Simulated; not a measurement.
```yaml
crystal:
  lattice:
    - [5.22715, 0.00000, 0.00000]
    - [-2.61357, 4.52684, 0.00000]
    - [0.00000, 0.00000, 4.19651]
  atoms:
    - { symbol: Y, position: [0.00000, 0.00000, 0.00000] }
    - { symbol: Cu, position: [0.50000, 0.00000, 0.50000] }
    - { symbol: Cu, position: [0.50000, 0.50000, 0.50000] }
    - { symbol: Cu, position: [0.00000, 0.50000, 0.50000] }
    - { symbol: Cu, position: [0.33333, 0.66667, 0.00000] }
    - { symbol: Cu, position: [0.66667, 0.33333, 0.00000] }
```

Space group P6/mmm; changed on purpose from its base cell (volume × 1.10, shape and atoms relaxed); computed pressure about −8 GPa in this cell; computed without spin polarisation.

The calculation used DFT PBE, scalar-relativistic, plane waves, PAW.

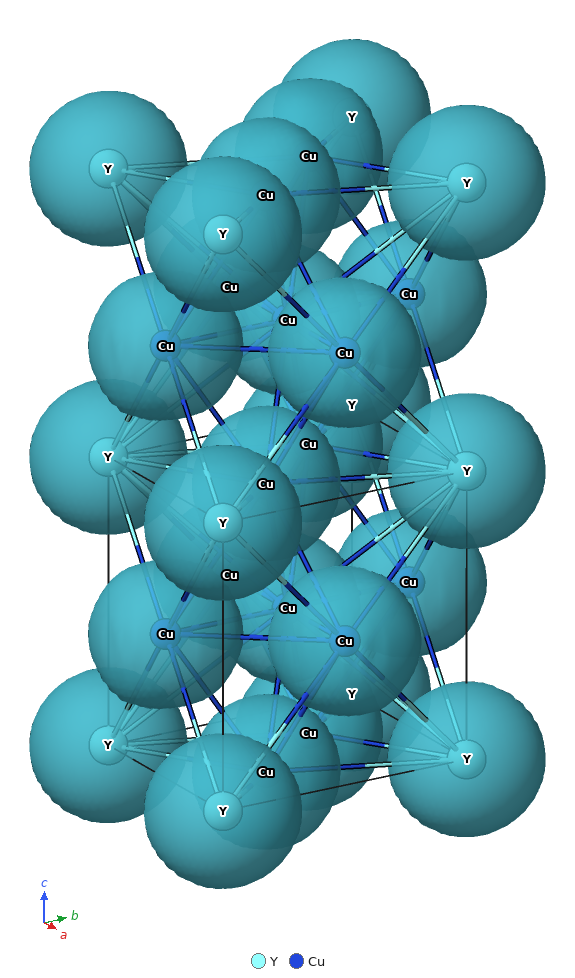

YCu5. Isosurface of the valence charge density (pseudo) at 0.3 e/Å³ (cyan), seen slightly off an axis. Sticks mark near contacts.

### What does this surface tell about the bonding?

At this value the density breaks into separate islands; it holds about 90 % of the electrons treated as valence (semicore included). It bridges none of the near contacts. It is pinched off along the shortest Cu–Cu (2.58 Å), Y–Cu (3.02 Å) and Y–Cu (3.35 Å) contacts. On the grid the lowest density along these lines, outside the cores, is 0.26 e/Å³ (Cu–Cu, 2.58 Å), 0.15 e/Å³ (Y–Cu, 3.02 Å) and 0.1 e/Å³ (Y–Cu, 3.35 Å).

Run time: the PBE fixed-volume relaxation behind this (6 atoms in its input) needed 47 s of wall time on one thread of Intel Xeon 6975P-C (Granite Rapids). Command: `dft run input.yaml --threads 1 --pin off --max-ram 2560MiB --backend cpu --events-out ev --progress --plain --runs-dir out`. The host was shared with other jobs. The program was a development build.
